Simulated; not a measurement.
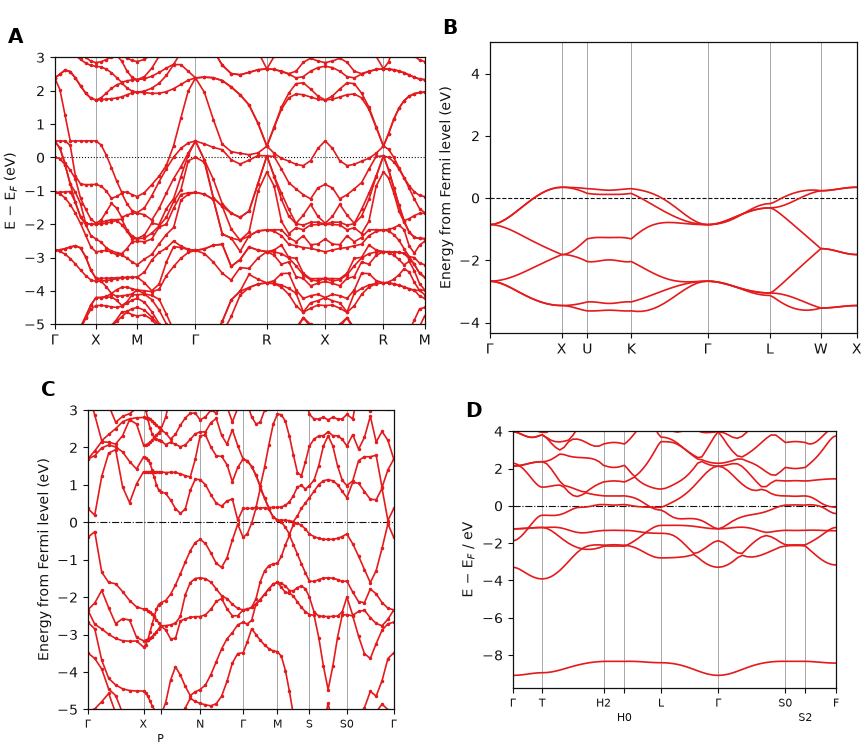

Four computed band structures (energies from the Fermi level, put mid-gap where there is a gap).

Question: Match each plot to its system.
1. Y2C, space group R-3m (No. 166), 3 atoms in the cell; PBEsol, the program
2. NbGa3, space group I4/mmm, 4 atoms in the cell; LDA, the program
3. Br, space group Fd-3m (No. 227), 2 atoms in the cell; PBE, the program
4. ScPt3, space group Pm-3m (No. 221), 4 atoms in the cell; PBEsol, the program

Answer: A is 4 (ScPt3: metal, path Γ–X–M–Γ–R–X–R–M); B is 3 (Br: metal, path Γ–X–U–K–Γ–L–W–X); C is 2 (NbGa3: metal, path Γ–X–P–N–Γ–M–S–S0–Γ); D is 1 (Y2C: metal, path Γ–T–H2–H0–L–Γ–S0–S2–F).

Timing: 4 timed runs behind this (inputs of 2 to 4 atoms) needed 39 s to 2.2 min of wall time each, on one thread of Arm Neoverse V1 or Arm Neoverse V2. The hosts were shared with other jobs. The program was a development build.
